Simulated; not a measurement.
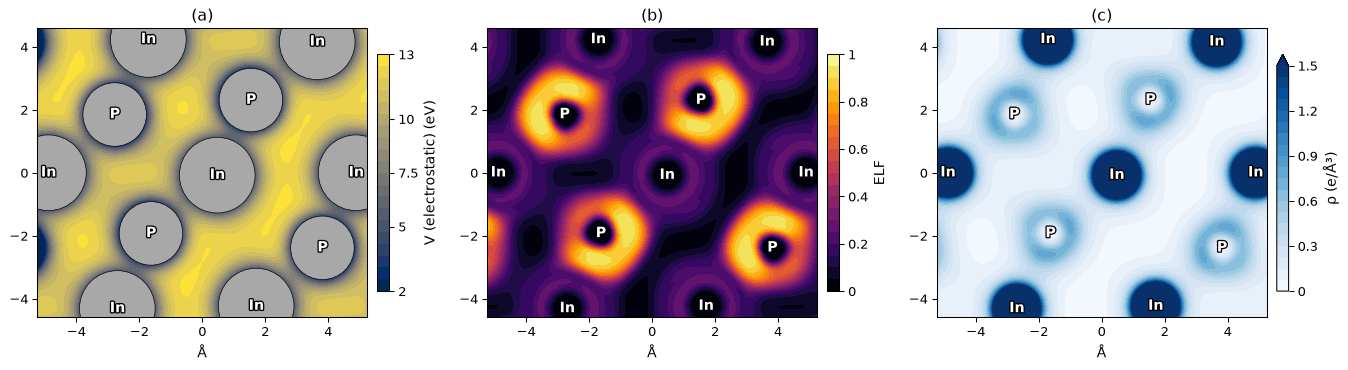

InP$_{3}$. (a) electrostatic potential energy of an electron; (b) electron localisation function; (c) valence electron density on the (111) plane of the conventional cell. Grey discs cover the atomic cores in the potential map.

Space group C2/m; changed on purpose from its base cell (biaxial strain in the a-b plane, c and atoms relaxed: -2.0 %).

Level of theory: DFT PBEsol, scalar-relativistic, plane waves, PAW.

```cif
data_structure
_symmetry_space_group_name_H-M 'P 1'
_symmetry_Int_Tables_number 1
_cell_length_a 7.6803
_cell_length_b 7.2814
_cell_length_c 5.5146
_cell_angle_alpha 90.000
_cell_angle_beta 94.132
_cell_angle_gamma 90.000
_cell_volume 307.59
loop_
_atom_site_label
_atom_site_type_symbol
_atom_site_fract_x
_atom_site_fract_y
_atom_site_fract_z
_atom_site_occupancy
In1 In 0.26829 0.00000 0.71440 1
In2 In 0.76829 0.50000 0.71440 1
In3 In 0.23171 0.50000 0.28560 1
In4 In 0.73171 0.00000 0.28560 1
P1 P 0.01744 0.77536 0.20060 1
P2 P 0.51744 0.27536 0.20060 1
P3 P 0.28866 0.50000 0.75980 1
P4 P 0.78866 0.00000 0.75980 1
P5 P 0.01744 0.22464 0.20060 1
P6 P 0.51744 0.72464 0.20060 1
P7 P 0.48256 0.72464 0.79940 1
P8 P 0.98256 0.22464 0.79940 1
P9 P 0.48256 0.27536 0.79940 1
P10 P 0.98256 0.77536 0.79940 1
P11 P 0.21134 0.00000 0.24020 1
P12 P 0.71134 0.50000 0.24020 1
```

What do the fields say about this system?

The plane passes through In and P nuclei.
In–P (2.61 Å): ρ at the midpoint is about 0.4 e/Å³; the ELF peaks at about 0.90 in the valence shell of P, 0.8 Å from its nucleus, and is about 0.55 at the midpoint.
In–P (2.80 Å): ρ at the midpoint is about 0.28 e/Å³; the ELF peaks at about 0.90 in the valence shell of P, 0.8 Å from its nucleus, and drops to about 0.20 between the two atoms.
Between the atoms the lowest density in this plane is 0.03 e/Å³.
Outside the cores the potential energy rises away from the atoms and is highest about 1.9 Å from the nearest atoms; its zero is arbitrary.

Does the calculation give a band gap?

It has no gap at the Fermi level at this level of theory.

Cost: the PBEsol cell relaxation behind this (8 atoms in its input) took 2.9 min (wall time) on 2 threads of Arm Neoverse N1, with a peak memory of 0.61 GiB. Command: `dft run input.yaml --threads 2 --pin off --max-ram 5120MiB --backend cpu --events-out ev --progress --plain --runs-dir out`. The host was shared, so the time is rough. The program was a development build.
